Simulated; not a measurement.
One cell, run at 5 values of the plane-wave cutoff (density cutoff scaled with it).
The run: SnP (I4mm, 2 atoms in the cell), by the program, DFT, PBE, PAW with the program's default frozen-core files, scalar-relativistic; 11×11×13 k-mesh, Fermi–Dirac smearing of 0.05 eV.
ΔE is the free energy less its value at the largest setting, 600 eV.
Dashed lines or grey bands mark the tolerance: 1 meV/atom and 0.1 GPa.
The pressure holds the program's Pulay correction for the finite basis; without it, low cutoffs would be much further off.
The atoms sit off their equilibrium sites.
Values: 150 eV, 250 eV, 350 eV, 500 eV and 600 eV.

How do the results converge (to 1 meV/atom and 0.1 GPa)?

The free energy is within 1 meV/atom of the largest setting's value from 500 eV on. It is off by 21000 meV/atom at 150 eV, 350 meV/atom at 250 eV and 5.9 meV/atom at 350 eV (always above it). The pressure is within 0.1 GPa of the largest setting's value from 350 eV on. It is off by 6.8 GPa at 150 eV and 0.5 GPa at 250 eV (always above it). The smaller bases give higher energies, which fall towards the limit as the basis grows.

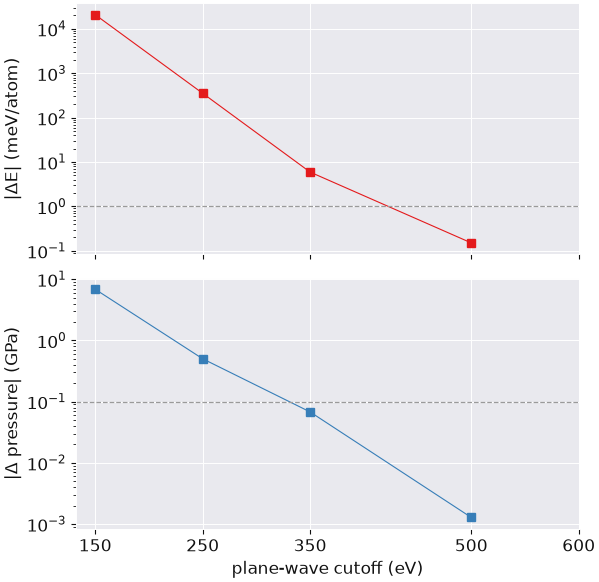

Time and hardware: 5 timed runs behind this (inputs of 2 atoms) took 17 to 85 s of wall time each (median 34 s), on one thread (processor not recorded). The program was a development build.
